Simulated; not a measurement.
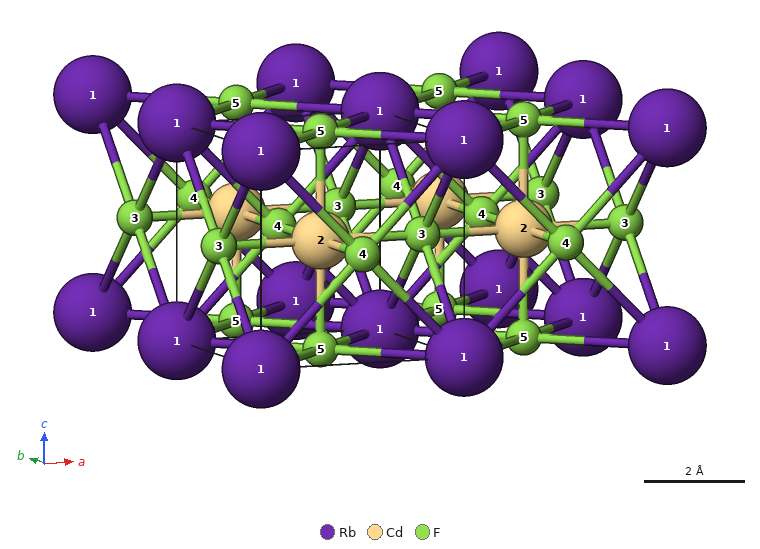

*The structure as given in the input (ball-and-stick view of the cell of the calculation, repeated 2 × 2 × 1, seen slightly off an axis; atoms are numbered from 1 in the order of the input).*

Band-structure calculation of RbCdF₃

- system: RbCdF₃ (Pm-3m, 5 atoms in the cell)
- method: DFT, PBE, plane waves, PAW, no spin polarisation

The structure derives from a Materials Project entry. The geometry comes from this level: r2SCAN (a point of a series of strains). Figures and captions count atoms from 1; the log counts them from 0 in places.

Log:
```
scf.n_extra_bands = 5 over 25 filled bands (N_el = 50.0): the run solves 30 bands
Engine: dft, aarch64-unknown-linux-gnu
Pseudopotentials: kind: paw
Pseudopotential: Rb, paw, valence charge 9, recommended cutoff 420 eV (normal), Rb.paw
Pseudopotential: Cd, paw, valence charge 20, recommended cutoff 420 eV (normal), Cd.paw
Pseudopotential: F, paw, valence charge 7, recommended cutoff 420 eV (normal), F.paw
Functional definition: PBE
  parameter kappa = 0.804
  parameter beta = 0.06672455060314922
  exchange = pbe_x(kappa = kappa, mu = beta*pi^2/3)
  correlation = pbe_c(beta = beta)
Crystal: 5 atoms, lattice volume = 86.034 Å³
Basis set: ecut = 420 eV, 1743 PW (Γ), exchange–correlation on 60×60×60 points (8 copies of the dense FFT grid, shifted against one another)
Bands: 30, of which v1, the nominal top of the filled ones, is band 25 counted from 1 (24 counted from 0)
Symmetry: 48 space group operations
Space group: Pm-3m (ITA 221), of the structure as read, at distance tolerance 4.4e-5 Å
k-points: 20 of 216
Non-local potential: Rb, projectors of the file, l = 0: 3, l = 1: 2, l = 2: 2
Non-local potential: Cd, projectors of the file, l = 0: 3, l = 1: 2, l = 2: 2, l = 3: 1
Non-local potential: F, projectors of the file, l = 0: 2, l = 1: 2, l = 2: 1
PAW form: soft (Blöchl's): semilocal exchange-correlation on the pseudo side does not see the compensation charge
PAW one-centre angular grid: Rb, 110 points (default); XC on 64 Gauss nodes
PAW one-centre angular grid: Cd, 590 points (default); XC on 64 Gauss nodes
PAW one-centre angular grid: F, 110 points (default); XC on 64 Gauss nodes
Initial density: superposition of atomic densities (neutral atoms: chi_scale 0, normalization atom), corrected by the library's trained network
Initial wavefunctions: pseudopotential atomic-orbital guess
Functional: x = pbe(κ = 0.804, μ = 0.2195149727645171), c = pbe(β = 0.06672455060314922)
SCF iter   1: F=—  HF=-13950.723455 eV  |F-HF|=—  |Δ(HF+E_count)|=         —  Δρ=5.93e-4  dr2=7.65e-5  ethr=1.77e-3  ⟨swp⟩=6.3  Hψ=2554  notcnv=0
preconditioner: auto → Resta (q_TF=auto, 2.492 Å⁻¹)  ε∞=3.6  [insulator: Δε(μ)=3.226 eV  Ē_g=15.946 eV  σ=0.020 eV  W_gap=1.00  n_scr=26 (ndim 8)  ℏωp=25.9 eV  f_vac=0.087  D(μ)=0.00/eV (n_scr^D=0)  ε∞_Penn≈3.6]
SCF iter   2: F=—  HF=-13950.724781 eV  |F-HF|=—  |Δ(HF+E_count)|=   1.33e-3  Δρ=4.77e-4  dr2=1.13e-4  ethr=1.53e-7  ⟨swp⟩=3.5  Hψ=1728  notcnv=0  defer=7
SCF iter   3: F=—  HF=-13950.724814 eV  |F-HF|=—  |Δ(HF+E_count)|=   3.33e-5  Δρ=2.29e-4  dr2=2.05e-5  ethr=1.53e-7  ⟨swp⟩=2.0  Hψ=766  notcnv=0  defer=7
SCF iter   4: F=—  HF=-13950.724873 eV  |F-HF|=—  |Δ(HF+E_count)|=   5.90e-5  Δρ=1.32e-4  dr2=9.78e-6  ethr=4.10e-8  ⟨swp⟩=2.0  Hψ=980  notcnv=0  defer=7
SCF iter   5: F=—  HF=-13950.724871 eV  |F-HF|=—  |Δ(HF+E_count)|=   2.12e-6  Δρ=5.45e-5  dr2=1.77e-6  ethr=1.96e-8  ⟨swp⟩=2.0  Hψ=709  notcnv=0  defer=7
SCF iter   6: F=—  HF=-13950.724871 eV  |F-HF|=—  |Δ(HF+E_count)|=   4.41e-7  Δρ=1.38e-5  dr2=1.22e-7  ethr=3.54e-9  ⟨swp⟩=2.0  Hψ=750  notcnv=0  defer=7
SCF iter   7: F=-13950.724871 eV  HF=-13950.724871 eV  |F-HF|=1.59e-8  |Δ(HF+E_count)|=   2.87e-8  Δρ=5.43e-6  dr2=1.98e-8  ethr=2.00e-10  ⟨swp⟩=7.7  Hψ=2207  notcnv=0
SCF 1 converged in 7 iterations: F = -13950.724871 eV  dr2 = 1.98e-8
  greatest PAW one-centre occupation: 1.000 electrons in one spin orbital (limit 2), on the Cd atom at site 1 (counted from 0), in its partial waves of l = 1
```

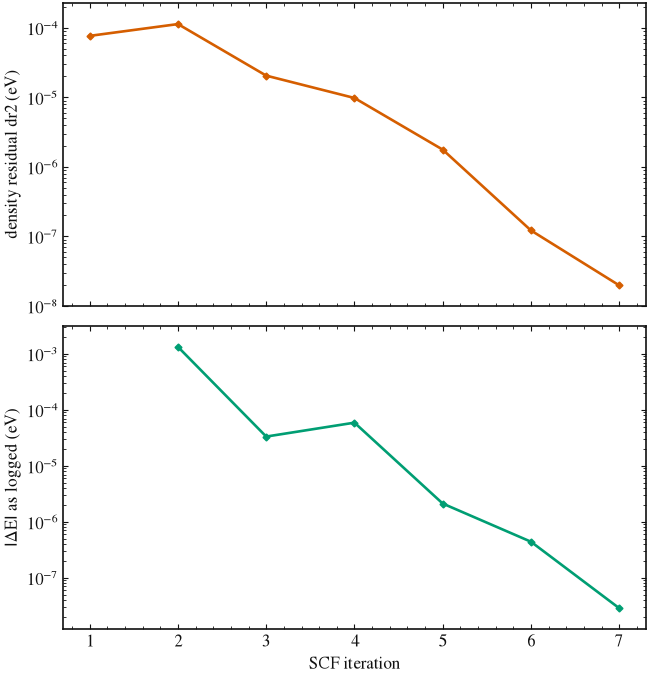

*Convergence of the self-consistent field: density residual dr2 and size of the energy change against the SCF iteration.*

The residual falls almost steadily, with no more than small rises.

```
NSCF: frozen V_eff on 4 k-points
SCF converged after 7 iterations
Free energy (F): -13950.724871 eV
Harris-Foulkes:  -13950.724871 eV  (|F-HF|=1.59e-8)
Internal energy: -13950.724871 eV  (E = F + TS)
E sigma→0 (E₀):  -13950.724871 eV
Fermi energy:    6.126027 eV
--- Per-component energies (eV) ---
  E_band       = -641.908729
  E_kinetic    = 1319.077739
  E_local      = -6455.562056  (includes V_loc(G=0)·N_el)
  E_nonlocal   = 430.598859
  E_hartree    = 2755.230849
  E_xc         = -547.293073
  E_vxc        = -666.024651  (∫ρ·V_xc dr)
  E_paw        = -7306.091439  (= ΣΔE_a)
  E_vpaw       = -780.459401  (= ΣTr[D̂ρ^β])
  E_aug_tail   = 0.006206  (compensation charges beyond the density's cutoff)
  E_ewald      = -4146.691956
  E_smearing   = -0.000000  (= −TS)
  E_closure    = 0.000000  (closes the sum)
  Σ components = -13950.724871   (vs F -13950.724871, Δ=0.00e0)
--- Forces (eV/Å), atoms counted from 1 ---
  atom   1  Rb    -0.00000000    -0.00000000    -0.00000000
  atom   2  Cd     0.00000000    -0.00000000     0.00000000
  atom   3  F      0.00000000    -0.00000000    -0.00000000
  atom   4  F      0.00000000    -0.00000000     0.00000000
  atom   5  F      0.00000000     0.00000000     0.00000000
  max |Σ_I F_I| component: 1.61e-28 eV/Å
--- Stress (GPa, compression-positive) ---
        3.287287       0.000000       0.000000
        0.000000       3.287287       0.000000
        0.000000       0.000000       3.287287
  P = ⅓ Tr σ = 3.2873 GPa (32.873 kbar)
--- Band table (eV; the first three rows and the last of 20) ---
  k-point 0: bands = ["-94.4848", "-55.6014", "-55.6014", "-55.6014", "-19.4206", "-16.3074", "-16.0473", "-16.0473", "-3.5025", "-3.5025", "-3.5025", "-0.5631", "-0.5631", "-0.5631", "-0.1381", "-0.1381", "1.2829", "1.2829", "1.2829", "2.7763", "2.7763", "2.7763", "2.9106", "2.9106", "2.9106", "7.7109", "12.6406", "12.6406", "13.5838", "15.2352"]
  k-point 1: bands = ["-94.4848", "-55.6014", "-55.6014", "-55.6014", "-19.4152", "-16.2919", "-16.0503", "-16.0466", "-3.5141", "-3.4921", "-3.4921", "-0.7007", "-0.6052", "-0.6052", "-0.5622", "-0.1378", "1.3013", "1.3013", "1.7569", "2.7413", "2.7868", "2.7868", "2.8186", "2.9176", "2.9176", "8.1823", "12.7856", "12.8276", "13.7145", "15.0423"]
  k-point 2: bands = ["-94.4848", "-55.6015", "-55.6014", "-55.6014", "-19.4044", "-16.2628", "-16.0542", "-16.0452", "-3.5369", "-3.4712", "-3.4712", "-1.4053", "-0.6831", "-0.6831", "-0.5605", "-0.1372", "1.3266", "1.3266", "2.1838", "2.6717", "2.7537", "2.7773", "2.7773", "2.9673", "2.9673", "9.3299", "12.3870", "13.2306", "14.7359", "14.7736"]
  k-point 19: bands = ["-94.4848", "-55.6016", "-55.6016", "-55.6016", "-19.3755", "-16.0601", "-16.0601", "-16.0601", "-3.7134", "-3.7134", "-3.7134", "-1.8849", "-1.8849", "-0.8545", "-0.8545", "-0.8545", "-0.4695", "2.8412", "2.8412", "2.8412", "3.1847", "3.1847", "3.1847", "4.4853", "4.4853", "12.1389", "12.1389", "12.1389", "13.2397", "15.7046"]
```

File bands.tsv:
```
# k_distance	band_0	band_1	band_2	band_3	band_4	band_5	band_6	band_7	band_8	band_9	band_10	band_11	band_12	band_13	band_14	band_15	band_16	band_17	band_18	band_19	band_20	band_21	band_22	band_23	band_24	band_25	band_26	band_27	band_28	band_29
# fermi_ev = 6.126027
# lock_threshold_ev = 1e-6
# [0, 0, 0] at k_distance = 0.000000
# [0, 0.5, 0] at k_distance = 0.711638
# [0.5, 0.5, 0] at k_distance = 1.423276
# [0.5, 0.5, 0.5] at k_distance = 2.134914
# levels_relative_to = fermi_ev
# free_energy_ev = -13950.724871
# largest_residual_norms_ev = 1.091e-3 8.507e-4 9.329e-4 9.604e-4 6.749e-4 4.804e-4 4.586e-4 7.094e-4 3.822e-4 4.411e-4 8.865e-4 5.528e-4 5.839e-4 6.828e-4 8.297e-4 7.058e-4 1.163e-3 7.929e-4 1.374e-3 1.725e-3 1.913e-3 1.290e-3 1.394e-3 9.423e-4 1.233e-3 1.256e-3 1.523e-3 1.056e-3 1.102e-3 2.350e-3
0.000000	-100.610822	-61.727411	-61.727411	-61.727411	-25.546654	-22.433455	-22.173313	-22.173313	-9.628540	-9.628540	-9.628540	-6.689146	-6.689146	-6.689146	-6.264111	-6.264111	-4.843125	-4.843125	-4.843125	-3.349734	-3.349734	-3.349734	-3.215426	-3.215426	-3.215426	1.584844	6.514561	6.514561	7.457784	9.109149
0.711638	-100.610822	-61.727614	-61.727391	-61.727391	-25.524915	-22.375753	-22.180531	-22.170485	-9.674229	-9.586644	-9.586644	-7.805029	-6.845441	-6.845441	-6.685672	-6.262892	-4.791762	-4.791762	-3.896277	-3.487880	-3.361018	-3.361018	-3.309369	-3.124074	-3.124074	4.120811	5.600756	7.324788	8.542421	8.542421
1.423276	-100.610821	-61.727606	-61.727606	-61.727364	-25.510465	-22.269031	-22.191873	-22.191873	-9.729417	-9.729417	-9.526688	-8.013498	-7.509106	-7.125774	-6.890336	-6.890336	-4.606120	-4.592941	-3.569382	-3.470719	-3.470719	-3.230349	-3.230349	-2.952711	-1.642030	5.222563	7.528835	7.578481	7.578481	9.223699
2.134914	-100.610821	-61.727593	-61.727593	-61.727593	-25.501492	-22.186082	-22.186082	-22.186082	-9.839462	-9.839462	-9.839462	-8.010910	-8.010910	-6.980569	-6.980569	-6.980569	-6.595483	-3.284824	-3.284824	-3.284824	-2.941355	-2.941355	-2.941355	-1.640742	-1.640742	6.012867	6.012867	6.012867	7.113627	9.578545
```

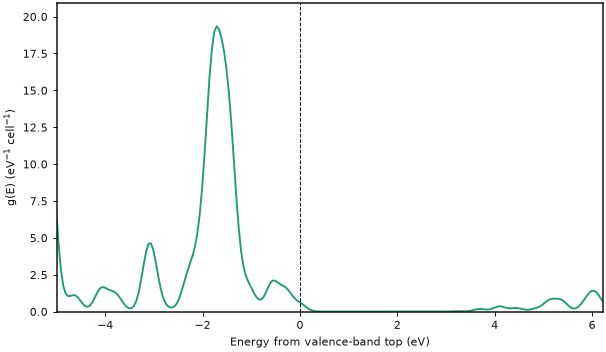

*Density of states (the curve is built from the levels of the k mesh with Gaussians 0.3 eV wide, which also blur the band edges), with energies from the valence-band top.*

There is a gap of 3.23 eV on the k-point mesh. Small ripples come from the finite k-point mesh.

The run was set up as follows.

Input:
```yaml
crystal:
  lattice:
    - [4.4145942295, 0.0, 0.0]
    - [0.0, 4.4145942295, 0.0]
    - [0.0, 0.0, 4.4145942295]
  atoms:
    - { symbol: Rb, position: [0.0, 0.0, 0.0] }
    - { symbol: Cd, position: [0.5, 0.5, 0.5] }
    - { symbol: F, position: [0.0, 0.5, 0.5] }
    - { symbol: F, position: [0.5, 0.0, 0.5] }
    - { symbol: F, position: [0.5, 0.5, 0.0] }
kpoints:
  mp_grid: { grid: [6, 6, 6] }
  band_path:
    path: [[0.0, 0.0, 0.0], [0.0, 0.5, 0.0], [0.5, 0.5, 0.0], [0.5, 0.5, 0.5]]
    npoints: 1
hamiltonian:
  xc: pbe
scf:
  occupations: { method: fermi_dirac, width: 0.02 }
  n_extra_bands: 5
output:
  forces: true
  stress: true
  eigenvalues: true
```

Run as:
```bash
dft run input.yaml --threads 4 --pin off --max-ram 4608MiB --backend cpu --events-out ev --progress --plain --runs-dir out
```

Summary:

```tsv
quantity	value
outcome	converged
space group (tolerance 0.01 Å)	Pm-3m (221)
electrons treated	50
free energy	−13950.7249 eV
Fermi energy	6.126 eV
gap on the k-point mesh	3.23 eV
pressure	3.29 GPa
largest force (length of the vector)	under 0.001 eV/Å
hardware	4 threads of Arm Neoverse V1, 24 GiB of memory available, shared host
wall time	1.2 s (CPU time 4 s)
peak memory	0.38 GiB
```
